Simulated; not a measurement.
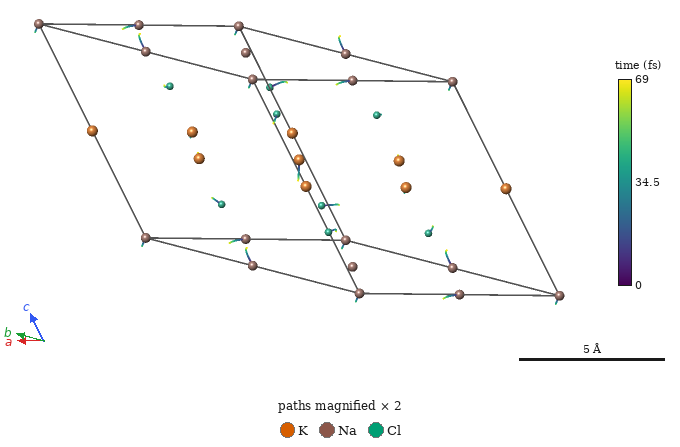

A Born-Oppenheimer molecular dynamics run of a 16-atom cell of KNaCl₂ (set up in R-3m), 69 fs long. Lines trace each atom's path, coloured by time; spheres stand at the starting positions. The excursions are magnified 2 times. Seen from a free direction in the reduced simulation cell.

All numbers below come from an electronic-structure code, DFT PBE, scalar-relativistic, plane waves, PAW. Run with plane-wave cutoff 420 eV; k-point mesh 2 × 2 × 2; Fermi-Dirac smearing 0.0388 eV; volume 1.01 times that of the reference cell; constant energy (NVE); velocities drawn for 450 K; time step 1.5 fs.

Input file:
```yaml
crystal:
  lattice:
    - [-8.373007188, 0.0, 0.0]
    - [-4.186503594, 7.2512369309, 0.0]
    - [-4.186503594, 2.417078977, -6.9725770835]
  atoms:
    - { symbol: K, position: [0.0, 0.5, 0.5] }
    - { symbol: K, position: [0.0, 0.0, 0.5] }
    - { symbol: K, position: [0.5, 0.5, 0.5] }
    - { symbol: K, position: [0.5, 0.0, 0.5] }
    - { symbol: Na, position: [0.5, 0.0, 0.0] }
    - { symbol: Na, position: [0.5, 0.5, 0.0] }
    - { symbol: Na, position: [0.0, 0.0, 0.0] }
    - { symbol: Na, position: [0.0, 0.5, 0.0] }
    - { symbol: Cl, position: [0.2404658, 0.7404658, 0.7786026] }
    - { symbol: Cl, position: [0.2404658, 0.2404658, 0.7786026] }
    - { symbol: Cl, position: [0.7404658, 0.7404658, 0.7786026] }
    - { symbol: Cl, position: [0.7404658, 0.2404658, 0.7786026] }
    - { symbol: Cl, position: [0.7595342, 0.2595342, 0.2213974] }
    - { symbol: Cl, position: [0.7595342, 0.7595342, 0.2213974] }
    - { symbol: Cl, position: [0.2595342, 0.2595342, 0.2213974] }
    - { symbol: Cl, position: [0.2595342, 0.7595342, 0.2213974] }
basis:
  ecutwfc: 420
kpoints:
  mp_grid: { grid: [2, 2, 2], shift: [0.5, 0.5, 0.5] }
hamiltonian:
  xc: pbe
scf:
  occupations: { method: fermi_dirac, width: 0.0388 }
  lower_state_search: "off"
  convergence: { dr2_threshold: 1.0e-07 }
output:
  forces: true
  stress: true
md:
  timestep: 1.5
  n_steps: 46
  ensemble: nve
  temperature: 450.0
  initial_velocities: maxwell_boltzmann
  seed: 94368
```

Run as
```bash
dft run input.yaml --threads 4 --pin off --max-ram 5120MiB --backend cpu --events-out ev --progress --plain --runs-dir out
```

Q: How do the atoms move?

A: In the second half of the run the atoms are, in the root-mean-square, this far from where they began (common drift taken out): Na 0.27 Å, Cl 0.22 Å, K 0.18 Å. The run lasts only 69 fs, too short to tell vibration from diffusion. The total energy stays between 0 and 0.018 meV per atom of its start. A straight-line fit has a slope that amounts to +0.02 meV per atom over 69 fs (under 0.1 % of the mean kinetic energy), and the ripple about it is under 0.1 % of the kinetic energy's fluctuation. With a drift under 2 % and a ripple under 7 %, the integration is accurate.

The PBE dynamics run behind this (16 atoms in its input) took 1.8 min of wall time on 4 threads (processor not recorded). The program was a development build.
